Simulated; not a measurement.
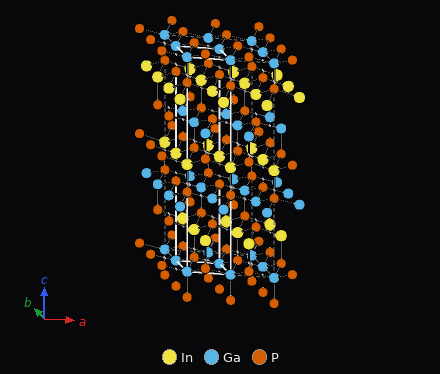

System InGaP2 (space group R3m, No. 160); source of the atomic positions: the input geometry of an electronic-structure calculation (not necessarily at equilibrium).

Bonds are taken as Ga–P below 2.8 Å and In–P below 2.9 Å; no other contact counts. Atoms with one bond or none are removed and atoms with two bonds are replaced by edges, until no such atom is left.

What kind of net remains, and which atoms are its nodes?

Answer. A uninodal 4-connected, three-periodic net: In, Ga and P are 4-connected nodes.

Name the underlying net.

Answer. It is the dia net, known from diamond, zinc blende and cristobalite.

Is the net interpenetrated?

Answer. It is a single net, without interpenetration.

Give the point symbol of each node (shortest cycle at each angle).

Answer. In, Ga and P: 6^6.

The PBE single point behind this (4 atoms in its input) took 33 s of wall time on one thread (processor not recorded). The program was a development build.
